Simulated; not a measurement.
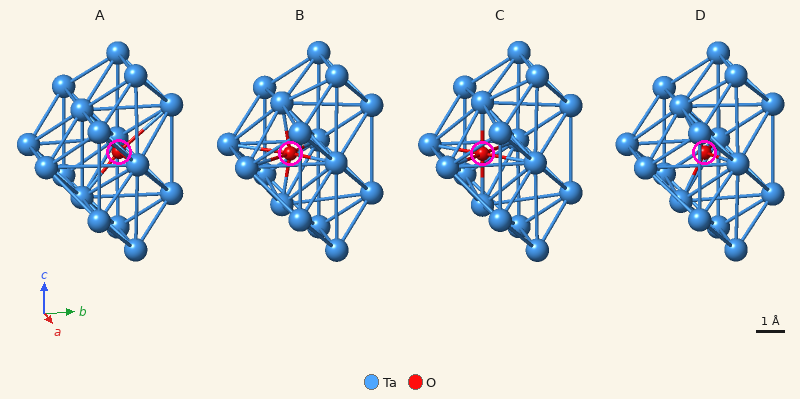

4 geometries from a converged minimum-energy path of a defect cell of composition Ta$_{16}$O (17 atoms in the cell), shuffled. Style: ball-and-stick. Shown: the atoms within 3.8 Å of the middle of the path, slightly off an axis. The moving atom is ringed, with any periodic copies. Bonds to atoms that aren't drawn are left out.

Method: DFT PBE, scalar-relativistic, plane waves, PAW. Settings: plane-wave cutoff 420 eV; k-point mesh 4 × 4 × 4; Gaussian smearing 0.1 eV; 5 movable images; climbing image.

One of them is the converged climbing image. Which?

D. In order along the path, whose images run from 0 to 6: C (image 0, 0.00 eV), B (image 1, +0.14 eV), D (image 3, +0.69 eV), A (image 5, +0.14 eV). The O atom travels furthest, 1.66 Å from end to end, along +b, on a straight line. At the highest image its nearest neighbour (Ta) is 2.02 Å away, against 1.96 Å at the start, and the surrounding atoms stand up to 0.10 Å off the mean of their end positions.

Limits of the set-up: the periodic images lie only 6.6 Å apart, so the values are limited by the cell's size.

The run took 39 min on 4 threads of Intel(R) Xeon(R) Processor @ 2.50GHz (Skylake/Cascade Lake) (shared host), peak memory 4.7 GiB.
